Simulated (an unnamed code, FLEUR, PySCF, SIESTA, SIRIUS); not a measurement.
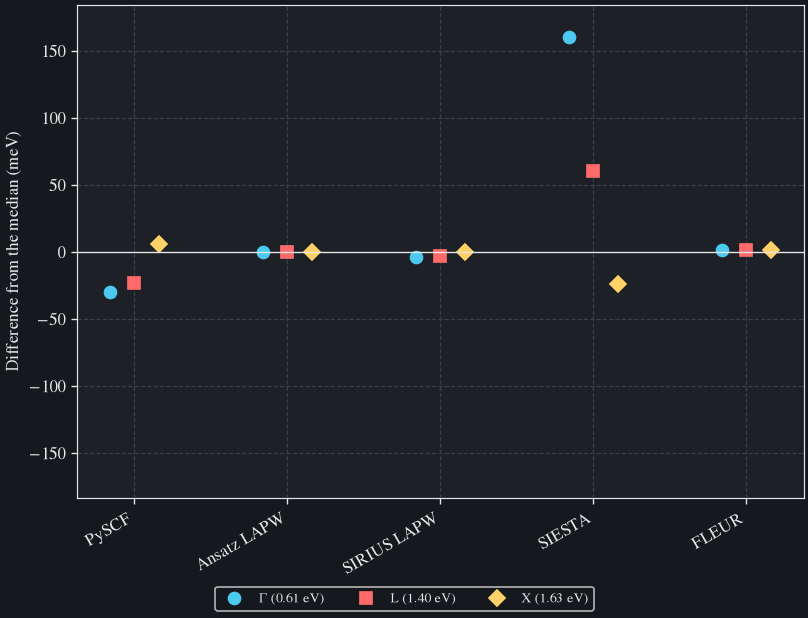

Lowest conduction level at each named k point, counted from the valence-band top at Γ, for zincblende InP, space group F-43m (No. 216), 2 atoms in the primitive cell; cubic a = 5.861 Å. Five programs ran PBEsol (no spin polarisation, no spin-orbit coupling) on the same cell and 8×8×8 k mesh. The plot shows each result less the median of the all-electron runs, which the legend gives.

### How well do the programs agree?

The all-electron programs (unnamed-code LAPW, FLEUR and SIRIUS LAPW) agree within 5 meV at these points. SIESTA departs by up to +160 meV (at Γ) and PySCF departs by up to −30 meV (at Γ).

| program | kind | valence electrons | Γ (eV) | L (eV) | X (eV) |
| --- | --- | --- | --- | --- | --- |
| PySCF | local basis | 18 | 0.584 | 1.379 | 1.639 |
| unnamed-code LAPW | all-electron | – | 0.614 | 1.402 | 1.633 |
| SIRIUS LAPW | all-electron | – | 0.610 | 1.399 | 1.633 |
| SIESTA | local basis | 18 | 0.774 | 1.462 | 1.609 |
| FLEUR | all-electron | – | 0.615 | 1.403 | 1.634 |

Settings. DZVP-MOLOPT-SR/GTH-PBE (potentials made for PBE), 8×8×8 k mesh in the self-consistent step, Fermi-Dirac smearing of 0.05 eV (PySCF). all-electron LAPW, Fermi-Dirac smearing of 0.05 eV (unnamed code). all-electron FP-LAPW, Fermi-Dirac smearing of 0.05 eV (SIRIUS). PseudoDojo 0.4 standard (PBEsol files), Fermi-Dirac smearing of 0.05 eV (SIESTA 5.4.2). all-electron, Fermi-Dirac smearing of 0.05 eV (FLEUR MaX-R8.1 (later development tree)).

Spin-orbit coupling is left out, which matters for In. LDA, GGA and most meta-GGA functionals understate gaps. SIESTA and PySCF: the basis of atomic orbitals isn't converged, which shifts gaps and empty levels. PySCF: the potentials were made for another functional.

Wall time with 2 atoms in the input: PBEsol single point in the unnamed code, 26 s on one thread. The hosts were shared, and the unnamed code was a development build.
